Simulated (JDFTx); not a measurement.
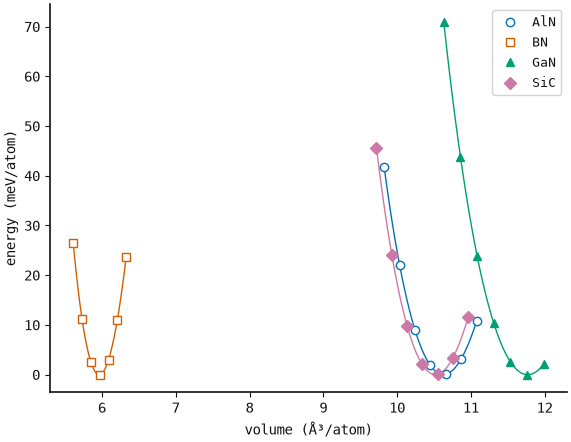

The picture above shows the energy against volume, with one curve for each compound, for AlN, BN, GaN and SiC (all in space group P6_3mc (No. 186)).

Method: plane-wave DFT, no spin polarisation; energies at scaled volumes of the given cell, shape and fractions fixed, counted from the fit's minimum, third-order Birch-Murnaghan fit (JDFTx 1.7.0 (patched build)). Level: PBE.

- occupations: Fermi–Dirac
- smearing width: 0.05 eV
- potentials: PseudoDojo SR PBE 0.5 standard

Settings that differ: AlN: density cutoff 9140 eV, wave cutoff 1140 eV, k mesh 10×10×6; BN: density cutoff 9140 eV, wave cutoff 1140 eV, k mesh 12×12×6; GaN: density cutoff 9140 eV, wave cutoff 1140 eV, k mesh 10×10×5; SiC: density cutoff 8930 eV, wave cutoff 1120 eV, k mesh 10×10×5.

### Order the curves by fitted equilibrium volume, smallest first.

BN 5.962, SiC 10.519, AlN 10.628, GaN 11.769 Å³/atom.

### Order the curves by fitted bulk modulus, smallest first.

GaN 172.7, AlN 193.7, SiC 212.0, BN 371.4 GPa.

Limits of the calculation: the atomic fractions, and in a volume scan the shape, are frozen while scaling, which makes layered, chain and framework solids too stiff.
